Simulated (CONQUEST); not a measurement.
# AlN: molecular dynamics (part 1 of 4)

AlN (F-43m, 4 atoms in the cell), computed with Kohn-Sham DFT of a periodic cell, PBE with D2, PseudoDojo NC PBE, no spin polarisation (CONQUEST 1.3).

The structure derives from a Materials Project entry. It belongs to a series of runs on one base structure; here: volume scaled by 1.04.

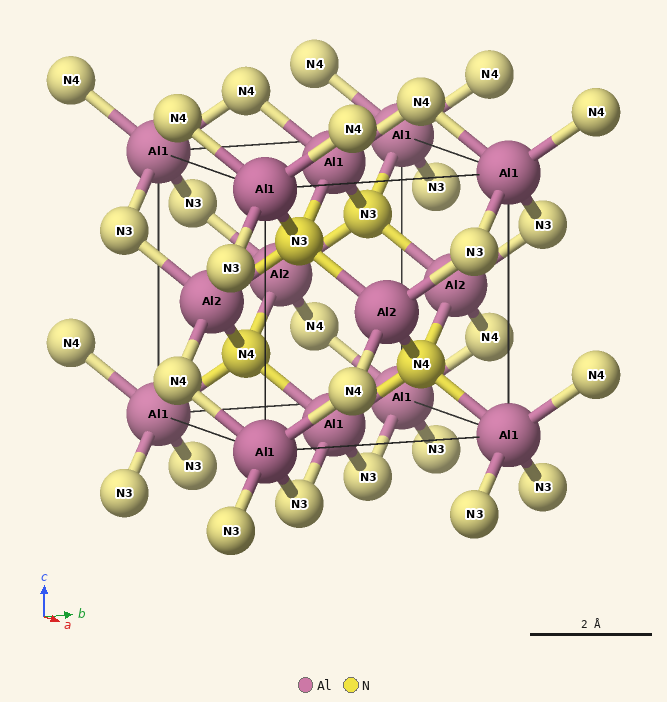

Figure 1. The input geometry (ball-and-stick view of the cell 2 times as large as that of the calculation, set on its symmetry axes, seen slightly off an axis; neighbours outside the cell are drawn fainter; atoms are numbered from 1 in the order of the input).

Results in brief

```tsv
quantity	value
outcome	finished
mean temperature over the second half	289 K
trajectory	21 frames kept, 20 fs
space group of the start (tolerance 0.01 Å)	F-43m (216)
electrons treated	16
potential energy (free energy of the electrons) (last step)	−696.1081 eV
Fermi energy of the self-consistent step (last step)	−6.116 eV
gap on the k-point mesh (last step)	3.19 eV
final volume (last step)	43.34 Å³
hardware	1 thread of Intel Xeon (Sapphire Rapids), 16 GiB of memory available, shared host
wall time	18 min
peak memory	0.64 GiB
```

Notes

So short a trajectory is not equilibrated.

Input
```
IO.Title AlN
IO.Coordinates coords.dat
IO.FractionalAtomicCoords F
IO.Iprint 2
IO.Iprint_init 1
General.NumberOfSpecies 2
General.PseudopotentialType hamann
General.DFT_D2 T
AtomMove.TypeOfRun md
Grid.GridCutoff 100
DM.SolutionMethod diagon
Diag.MPMesh T
Diag.GammaCentred T
Diag.MPMeshX 6
Diag.MPMeshY 6
Diag.MPMeshZ 4
Diag.kT 0.00183747
minE.SCTolerance 1e-5
Basis.MultisiteSF T
Multisite.LFD T
Multisite.Smear T
SC.MaxIters 100
IO.AtomChargeOutput T
AtomMove.NumSteps 20
AtomMove.WriteExtXYZ T
AtomMove.OutputFreq 1
AtomMove.WriteXSF F
IO.Iprint_SC 1
IO.Iprint_DM 1
AtomMove.IonTemperature 1000
AtomMove.Timestep 1
MD.Ensemble nve
General.RNGSeed 886
%block ChemicalSpeciesLabel
1 26.980 Al
2 14.010 N
%endblock
%block Al
Atom.NumberOfSupports 4
Atom.MultisiteRange 10
Atom.LFDRange 10
%endblock
%block N
Atom.NumberOfSupports 4
Atom.MultisiteRange 10
Atom.LFDRange 10
%endblock
```

Run as:
```bash
OMP_NUM_THREADS=1 Conquest
```

Log
```
Simulation cell dimensions:     5.9135 a0 x     5.9135 a0 x     8.3629 a0

      Atomic coordinates (a0)
         Atom         X         Y         Z  Species
            1    0.0000    0.0000    0.0000        1
            2    2.9567    2.9567    4.1815        1
            3    0.0000    2.9567    6.2722        2
            4    2.9567    0.0000    2.0907        2

         Monkhorst-Pack mesh:   6 x   6 x   4 gamma-centred
        This calculation includes non-local pseudopotentials,
         with a maximum core radius of      8.23709393

    Job title: AlN
    Job to be run: NVE MD run for    20 steps
      Initial ion temperature:  1000.000K

    Ground state search:
      Support functions represented with PAO basis
      Multi-site SFs used with local filter diagonalisation
      Non-spin-polarised electrons
      Solving for the K matrix using diagonalisation
      Using Fermi-Dirac smearing

    Integration grid size:     32 x   32 x   40

    Integration grid spacing:  0.185 a0 x 0.185 a0 x 0.209 a0

    Number of species:  2
    --------------------------------------------------------
    |   #  mass (au)  Charge (e)  SF Rad (a0)  NSF  Label  |
    --------------------------------------------------------
    |   1     26.980       3.000       18.237    4  Al     |
    |   2     14.010       5.000       15.484    4  N      |
    --------------------------------------------------------

          PAOs are contracted to multi-site support functions
          SCF tolerance:                 0.00001000
          SCF iterations:               100

    The functional used will be GGA PBE96

    Minimum blocs/proc is      640. Maximum blocs/proc is      640
    set_atom_dens: In set_atomic_density, electrons :      16.000000000000
    Init_SFcoeff: Time for making initial multi-site SF coeffficients:         788.30873200 ms

    Screened ion int: energy:     -17.030091813784 Ha

    md_run: starting MD run with     20 steps
    init_md: MD ensemble is nve
    init_vel: initial kinetic energy is    1000.000 K
    init_thermo: starting
    init_thermo: Thermostat type: none
    init_thermo: Extended system: F
    init_baro:Barostat type:   none
    init_baro:Extended system: F
          Harris-Foulkes Energy            :       -25.736400122415052 Ha
          Harris-Foulkes Energy            :       -25.612200744034315 Ha
          Harris-Foulkes Energy            :       -25.593521177955438 Ha
          Harris-Foulkes Energy            :       -25.593333831980843 Ha
          Harris-Foulkes Energy            :       -25.593338541151898 Ha
          Harris-Foulkes Energy            :       -25.593337887516313 Ha
      PulayMixSC: Reached SCF tolerance of  0.17336E-05 after      6 iterations
      | Number of electrons      =        16.000011
      |* Harris-Foulkes energy   =       -25.593337887516313 Ha
      |* DFT total energy        =       -25.593337884634316 Ha

      force: Maximum force :        0.00000000(Ha/a0) on atom         3 in z direction
      force: Force Residual:        0.00000000 Ha/a0
      force: Total stress:          2.06159418     2.06159418     2.43876523 GPa
      force: Average pressure:     -2.18731786 GPa

      get_E_and_F: Change in energy during last step of electronic optimisation:  0.65364E-06

    MD step:      0 KE:         0.01900059 Ha IntEnergy:         -25.59333789 Ha TotalEnergy:         -25.57433730 Ha
    Ionic temperature       :   1000.00000000 K
    write_md_data: starting

    md_run: iteration     1
    integrate_pt: first call
    update_pos_and_box: starting

    Screened ion int: energy:     -17.029522885543 Ha

          Harris-Foulkes Energy            :       -25.593160436837831 Ha
          Harris-Foulkes Energy            :       -25.593149282457045 Ha
          Harris-Foulkes Energy            :       -25.593149257794185 Ha
          Harris-Foulkes Energy            :       -25.593149015045029 Ha
      PulayMixSC: Reached SCF tolerance of  0.79912E-05 after      4 iterations
      | Number of electrons      =        16.000010
      |* Harris-Foulkes energy   =       -25.593149015045029 Ha
      |* DFT total energy        =       -25.593148949685158 Ha

      force: Maximum force :        0.00450150(Ha/a0) on atom         2 in x direction
      force: Force Residual:        0.00490265 Ha/a0
      force: Total stress:          2.04871207     1.72863618     2.08441139 GPa
      force: Average pressure:     -1.95391988 GPa

      get_E_and_F: Change in energy during last step of electronic optimisation:  0.24275E-06
    integrate_pt: second call

    MD step:      1 KE:         0.01881229 Ha IntEnergy:         -25.59314902 Ha TotalEnergy:         -25.57433672 Ha
    Ionic temperature       :    990.08986673 K
    Maximum force:               0.00450150 Ha/a0
    Force Residual:              0.00490265 Ha/a0
    Energy change:               0.00018887 Ha
    Conserved quantity H'   :    -25.57433672 Ha
    Components of conserved quantity
    Kinetic energy          :      0.01881229 Ha
    Potential energy        :    -25.59314902 Ha

      Simulation cell dimensions:     5.9135 a0 x     5.9135 a0 x     8.3629 a0

      Atomic coordinates (a0)
         Atom         X         Y         Z  Species
            1    5.8963    5.9006    8.3576        1
            2    2.9784    2.9585    4.1830        1
            3    5.9040    2.9672    6.2889        2
            4    2.9577    0.0109    2.0813        2
    get_T_and_KE: KE:     0.018812 Ha
    get_T_and_KE: T:    990.089866 K
    get_P_and_stress:  P:    -0.692197 GPa
    get_P_and_stress: PV:     0.000000 Ha
    write_md_data: starting

    md_run: iteration     2
    integrate_pt: first call
    update_pos_and_box: starting

    Screened ion int: energy:     -17.027850458867 Ha

          Harris-Foulkes Energy            :       -25.592608475247896 Ha
          Harris-Foulkes Energy            :       -25.592596665852192 Ha
          Harris-Foulkes Energy            :       -25.592596945529749 Ha
          Harris-Foulkes Energy            :       -25.592596548170174 Ha
      PulayMixSC: Reached SCF tolerance of  0.66313E-05 after      4 iterations
      | Number of electrons      =        16.000009
      |* Harris-Foulkes energy   =       -25.592596548170174 Ha
      |* DFT total energy        =       -25.592596512411234 Ha

      force: Maximum force :        0.00876276(Ha/a0) on atom         2 in x direction
      force: Force Residual:        0.00959236 Ha/a0
      force: Total stress:          2.14114899     1.49660244     1.89381609 GPa
      force: Average pressure:     -1.84385584 GPa

      get_E_and_F: Change in energy during last step of electronic optimisation:  0.39736E-06
    integrate_pt: second call

    MD step:      2 KE:         0.01826370 Ha IntEnergy:         -25.59259655 Ha TotalEnergy:         -25.57433285 Ha
    Ionic temperature       :    961.21737268 K
    Maximum force:               0.00876276 Ha/a0
    Force Residual:              0.00959236 Ha/a0
    Energy change:               0.00055247 Ha
    Conserved quantity H'   :    -25.57433285 Ha
    Components of conserved quantity
    Kinetic energy          :      0.01826370 Ha
    Potential energy        :    -25.59259655 Ha

      Simulation cell dimensions:     5.9135 a0 x     5.9135 a0 x     8.3629 a0

      Atomic coordinates (a0)
         Atom         X         Y         Z  Species
            1    5.8791    5.8879    8.3524        1
            2    2.9999    2.9603    4.1844        1
            3    5.8947    2.9774    6.3054        2
            4    2.9586    0.0217    2.0720        2
    get_T_and_KE: KE:     0.018264 Ha
    get_T_and_KE: T:    961.217332 K
    get_P_and_stress:  P:    -0.618926 GPa
    get_P_and_stress: PV:     0.000000 Ha
    write_md_data: starting

    md_run: iteration     3
    integrate_pt: first call
    update_pos_and_box: starting

    Screened ion int: energy:     -17.025170106331 Ha

          Harris-Foulkes Energy            :       -25.591723002403274 Ha
          Harris-Foulkes Energy            :       -25.591710527934016 Ha
          Harris-Foulkes Energy            :       -25.591711413696039 Ha
          Harris-Foulkes Energy            :       -25.591710943578967 Ha
      PulayMixSC: Reached SCF tolerance of  0.66202E-05 after      4 iterations
      | Number of electrons      =        16.000010
      |* Harris-Foulkes energy   =       -25.591710943578967 Ha
      |* DFT total energy        =       -25.591710906136367 Ha

      force: Maximum force :        0.01276112(Ha/a0) on atom         2 in x direction
      force: Force Residual:        0.01426086 Ha/a0
      force: Total stress:          2.23645836     1.25044689     1.73173613 GPa
      force: Average pressure:     -1.73954713 GPa

      get_E_and_F: Change in energy during last step of electronic optimisation:  0.47012E-06
    integrate_pt: second call

    MD step:      3 KE:         0.01738643 Ha IntEnergy:         -25.59171094 Ha TotalEnergy:         -25.57432451 Ha
    Ionic temperature       :    915.04671588 K
    Maximum force:               0.01276112 Ha/a0
    Force Residual:              0.01426086 Ha/a0
    Energy change:               0.00088560 Ha
    Conserved quantity H'   :    -25.57432451 Ha
    Components of conserved quantity
    Kinetic energy          :      0.01738643 Ha
    Potential energy        :    -25.59171094 Ha

      Simulation cell dimensions:     5.9135 a0 x     5.9135 a0 x     8.3629 a0

      Atomic coordinates (a0)
         Atom         X         Y         Z  Species
            1    5.8622    5.8755    8.3473        1
            2    3.0210    2.9621    4.1859        1
            3    5.8858    2.9873    6.3213        2
            4    2.9593    0.0324    2.0631        2
    get_T_and_KE: KE:     0.017386 Ha
    get_T_and_KE: T:    915.046540 K
    get_P_and_stress:  P:    -0.573455 GPa
    get_P_and_stress: PV:     0.000000 Ha
    write_md_data: starting

    md_run: iteration     4
    integrate_pt: first call
    update_pos_and_box: starting

    Screened ion int: energy:     -17.021633566534 Ha

          Harris-Foulkes Energy            :       -25.590548745564234 Ha
          Harris-Foulkes Energy            :       -25.590535786926999 Ha
          Harris-Foulkes Energy            :       -25.590537085924030 Ha
          Harris-Foulkes Energy            :       -25.590536616706089 Ha
      PulayMixSC: Reached SCF tolerance of  0.63844E-05 after      4 iterations
      | Number of electrons      =        16.000014
      |* Harris-Foulkes energy   =       -25.590536616706089 Ha
      |* DFT total energy        =       -25.590536581903081 Ha

      force: Maximum force :        0.01648437(Ha/a0) on atom         2 in x direction
      force: Force Residual:        0.01883961 Ha/a0
      force: Total stress:          2.24360888     0.98130851     1.46995680 GPa
      force: Average pressure:     -1.56495806 GPa

      get_E_and_F: Change in energy during last step of electronic optimisation:  0.46922E-06
    integrate_pt: second call

    MD step:      4 KE:         0.01622006 Ha IntEnergy:         -25.59053662 Ha TotalEnergy:         -25.57431655 Ha
    Ionic temperature       :    853.66105209 K
    Maximum force:               0.01648437 Ha/a0
    Force Residual:              0.01883961 Ha/a0
    Energy change:               0.00117433 Ha
    Conserved quantity H'   :    -25.57431655 Ha
    Components of conserved quantity
    Kinetic energy          :      0.01622006 Ha
    Potential energy        :    -25.59053662 Ha

      Simulation cell dimensions:     5.9135 a0 x     5.9135 a0 x     8.3629 a0

      Atomic coordinates (a0)
         Atom         X         Y         Z  Species
            1    5.8456    5.8634    8.3425        1
            2    3.0418    2.9640    4.1872        1
            3    5.8776    2.9965    6.3365        2
            4    2.9596    0.0427    2.0547        2
    get_T_and_KE: KE:     0.016220 Ha
    get_T_and_KE: T:    853.660713 K
    get_P_and_stress:  P:    -0.477094 GPa
    get_P_and_stress: PV:     0.000000 Ha
    write_md_data: starting

    md_run: iteration     5
    integrate_pt: first call
    update_pos_and_box: starting

    Screened ion int: energy:     -17.017442632173 Ha

          Harris-Foulkes Energy            :       -25.589138965820826 Ha
          Harris-Foulkes Energy            :       -25.589126046329625 Ha
          Harris-Foulkes Energy            :       -25.589127673088580 Ha
          Harris-Foulkes Energy            :       -25.589127224893737 Ha
      PulayMixSC: Reached SCF tolerance of  0.61572E-05 after      4 iterations
      | Number of electrons      =        16.000018
      |* Harris-Foulkes energy   =       -25.589127224893737 Ha
      |* DFT total energy        =       -25.589127191870620 Ha

      force: Maximum force :        0.01993629(Ha/a0) on atom         2 in x direction
      force: Force Residual:        0.02328592 Ha/a0
      force: Total stress:          2.17738866     0.68460935     1.09673026 GPa
      force: Average pressure:     -1.31957609 GPa

      get_E_and_F: Change in energy during last step of electronic optimisation:  0.44819E-06
    integrate_pt: second call

    MD step:      5 KE:         0.01481946 Ha IntEnergy:         -25.58912722 Ha TotalEnergy:         -25.57430776 Ha
    Ionic temperature       :    779.94753638 K
    Maximum force:               0.01993629 Ha/a0
    Force Residual:              0.02328592 Ha/a0
    Energy change:               0.00140939 Ha
    Conserved quantity H'   :    -25.57430776 Ha
    Components of conserved quantity
    Kinetic energy          :      0.01481946 Ha
    Potential energy        :    -25.58912722 Ha

      Simulation cell dimensions:     5.9135 a0 x     5.9135 a0 x     8.3629 a0

      Atomic coordinates (a0)
         Atom         X         Y         Z  Species
            1    5.8294    5.8518    8.3379        1
            2    3.0619    2.9661    4.1885        1
            3    5.8702    3.0049    6.3507        2
            4    2.9594    0.0526    2.0469        2
    get_T_and_KE: KE:     0.014819 Ha
    get_T_and_KE: T:    779.947022 K
    get_P_and_stress:  P:    -0.325649 GPa
    get_P_and_stress: PV:     0.000000 Ha
    write_md_data: starting

    md_run: iteration     6
    integrate_pt: first call
    update_pos_and_box: starting

    Screened ion int: energy:     -17.012840511798 Ha

          Harris-Foulkes Energy            :       -25.587565362079111 Ha
          Harris-Foulkes Energy            :       -25.587552859781447 Ha
          Harris-Foulkes Energy            :       -25.587554719644519 Ha
          Harris-Foulkes Energy            :       -25.587554314375847 Ha
      PulayMixSC: Reached SCF tolerance of  0.58920E-05 after      4 iterations
      | Number of electrons      =        16.000022
      |* Harris-Foulkes energy   =       -25.587554314375847 Ha
      |* DFT total energy        =       -25.587554283373692 Ha

      force: Maximum force :        0.02335248(Ha/a0) on atom         1 in y direction
      force: Force Residual:        0.02740674 Ha/a0
      force: Total stress:          2.04256446     0.29342521     0.66800970 GPa
      force: Average pressure:     -1.00133312 GPa

      get_E_and_F: Change in energy during last step of electronic optimisation:  0.40527E-06
    integrate_pt: second call

    MD step:      6 KE:         0.01325631 Ha IntEnergy:         -25.58755431 Ha TotalEnergy:         -25.57429801 Ha
    Ionic temperature       :    697.67859478 K
    Maximum force:               0.02335248 Ha/a0
    Force Residual:              0.02740674 Ha/a0
    Energy change:               0.00157291 Ha
    Conserved quantity H'   :    -25.57429801 Ha
    Components of conserved quantity
    Kinetic energy          :      0.01325631 Ha
    Potential energy        :    -25.58755431 Ha

      Simulation cell dimensions:     5.9135 a0 x     5.9135 a0 x     8.3629 a0

      Atomic coordinates (a0)
         Atom         X         Y         Z  Species
            1    5.8136    5.8409    8.3336        1
            2    3.0814    2.9683    4.1896        1
            3    5.8637    3.0122    6.3637        2
            4    2.9587    0.0621    2.0400        2
    get_T_and_KE: KE:     0.013256 Ha
    get_T_and_KE: T:    697.677896 K
    get_P_and_stress:  P:    -0.112246 GPa
    get_P_and_stress: PV:     0.000000 Ha
    write_md_data: starting

    md_run: iteration     7
    integrate_pt: first call
    update_pos_and_box: starting

    Screened ion int: energy:     -17.008098187363 Ha

          Harris-Foulkes Energy            :       -25.585913748822904 Ha
          Harris-Foulkes Energy            :       -25.585901559745420 Ha
          Harris-Foulkes Energy            :       -25.585903900629255 Ha
          Harris-Foulkes Energy            :       -25.585903404903899 Ha
      PulayMixSC: Reached SCF tolerance of  0.59026E-05 after      4 iterations
      | Number of electrons      =        16.000026
      |* Harris-Foulkes energy   =       -25.585903404903899 Ha
      |* DFT total energy        =       -25.585903372004736 Ha

      force: Maximum force :        0.02708278(Ha/a0) on atom         1 in y direction
      force: Force Residual:        0.03125883 Ha/a0
      force: Total stress:          1.89769421    -0.26226766     0.27610234 GPa
      force: Average pressure:     -0.63717630 GPa

      get_E_and_F: Change in energy during last step of electronic optimisation:  0.49573E-06
    integrate_pt: second call

    MD step:      7 KE:         0.01161101 Ha IntEnergy:         -25.58590340 Ha TotalEnergy:         -25.57429239 Ha
    Ionic temperature       :    611.08688112 K
    Maximum force:               0.02708278 Ha/a0
    Force Residual:              0.03125883 Ha/a0
    Energy change:               0.00165091 Ha
    Conserved quantity H'   :    -25.57429239 Ha
    Components of conserved quantity
    Kinetic energy          :      0.01161101 Ha
    Potential energy        :    -25.58590340 Ha

      Simulation cell dimensions:     5.9135 a0 x     5.9135 a0 x     8.3629 a0
```
